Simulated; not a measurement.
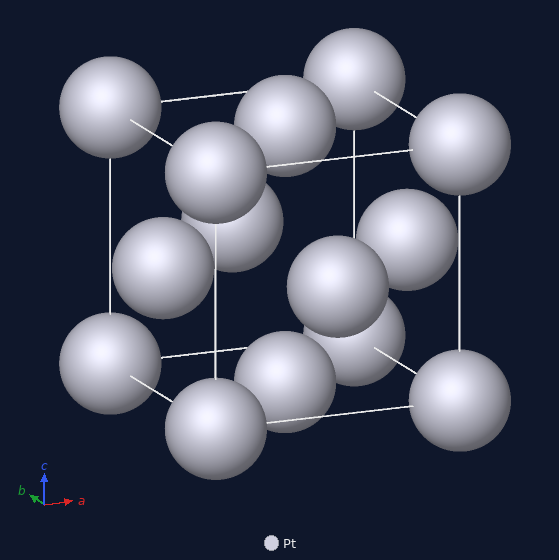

Spheres-only drawing of the structure, looking slightly off an axis. The frame is the conventional unit cell; atoms at its boundary are shown with their periodic copies. Cell: a = 3.940 Å, b = 3.940 Å, c = 3.940 Å, α = 90.00°, β = 90.00°, γ = 90.00°.

In words:

The element is platinum. It belongs to space group Fm-3m (No. 225) and has a face-centred cubic lattice. Its structure type: face-centred cubic (Cu type). The cell holds four atoms. Pt is coordinated by twelve Pt in a cuboctahedral arrangement at about 2.8 Å.

Starting structure: a measured structure from the Crystallography Open Database. The geometry is the end of a relaxation with DFT r2SCAN, scalar-relativistic, plane waves, PAW.

Time and hardware: a run of the r2SCAN cell relaxation behind this needed 14 s (wall time) on 2 threads of Intel Xeon Platinum 8488C (Sapphire Rapids), with a peak memory of 0.47 GiB. The host was shared, so the time is rough. The program was a development build.
